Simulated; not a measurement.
Si$_{2}$W

```
Si W
1.0
     3.20317    0.00002   -0.00001
     0.00002    3.20297    0.00002
    -0.00001    0.00005    7.81429
Si W
4 2
Direct
  0.49998 0.49999 0.83454
  0.00006 0.99997 0.33455
  0.49999 0.49999 0.16548
  0.00000 0.99998 0.66549
  0.00000 0.99999 0.00001
  0.50000 0.50001 0.50001
```

Space group I4/mmm.

Theory: DFT PBEsol, scalar-relativistic, plane waves, PAW.

What can the converged valence pseudo-density and electron localisation function tell about the bonding?

Si–W (2.61 Å): the density is about 0.42 e/Å³ at the midpoint; the ELF peaks at about 0.80 in the valence shell of Si, 0.9 Å from its nucleus, and is about 0.45 at the midpoint.

Metal or insulator at this level of theory?

It has no gap at the Fermi level at this level of theory.

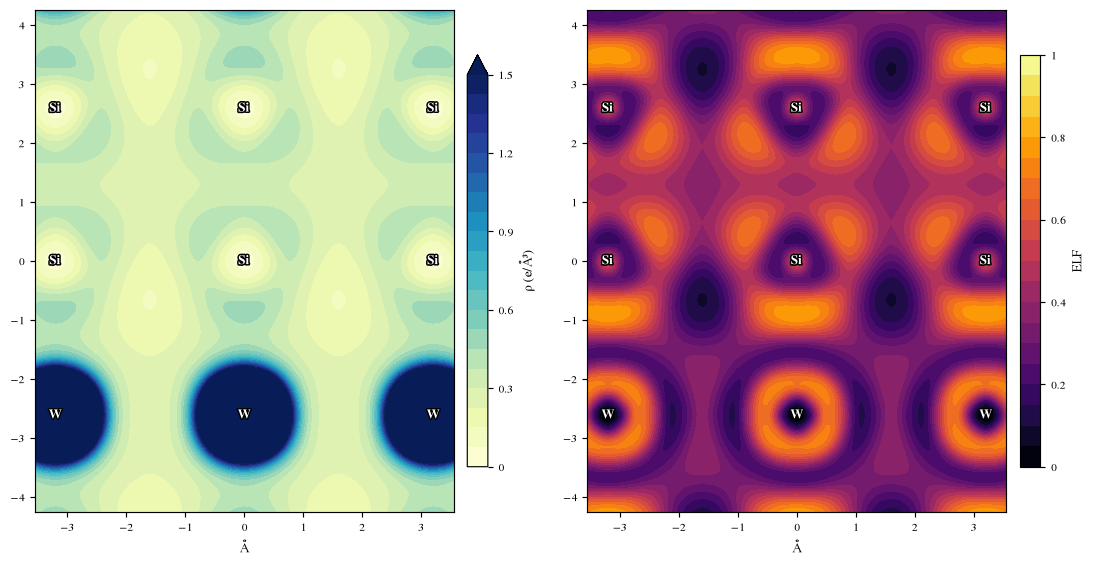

Computed valence pseudo-density and electron localisation function on the (100) plane of the conventional cell, in this order. 

The PBEsol cell relaxation behind this (6 atoms in its input) took 5.7 min of wall time on 2 threads of Arm Neoverse V1, with a peak memory of 0.79 GiB. The host was shared, and the program was a development build.
